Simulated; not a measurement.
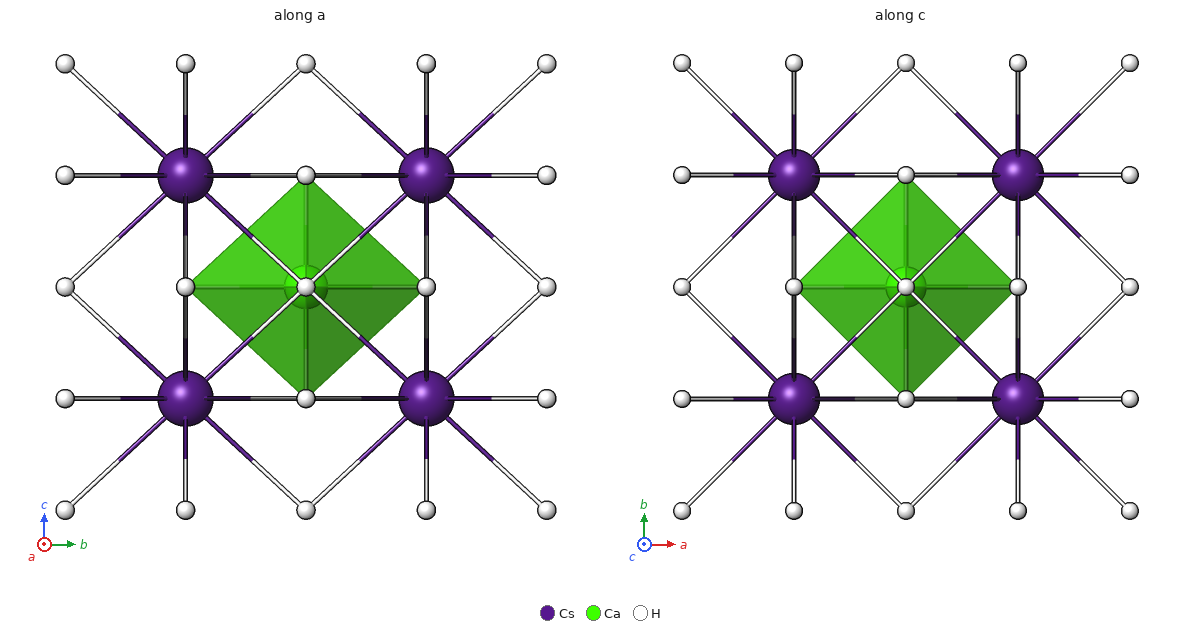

Structure drawing (polyhedral), viewed along the a axis and along the c axis. The conventional unit cell is drawn as a box. Some neighbours outside the box are added.

CsCaH₃, space group P4/mmm (No. 123), a = 4.74 Å, b = 4.74 Å, c = 4.39 Å, α = 90.00°, β = 90.00°, γ = 90.00°.

The calculation used DFT PBEsol, scalar-relativistic, plane waves, PAW, with a 420 eV plane-wave basis, a 6×6×6 k-point grid, Gaussian smearing of 0.05 eV, no spin polarisation.

Is it conducting or gapped at this level?

A semiconductor at this level, with a gap of 2.87 eV on the k-mesh (the true edges may lie between mesh points, so the gap can be somewhat smaller).

Give the pressure and its sign.

The computed pressure is -1.0 GPa (stretched: it would shrink). The stress isn't hydrostatic: its largest component is 2.0 GPa in size.

The model was built from a structure listed in the Materials Project. The cell was then strained or its atoms displaced on purpose. A calculation with the program used it as input.

The PBEsol single point behind this (5 atoms in its input) took 3.9 s on one thread (processor not recorded). The program was a development build.
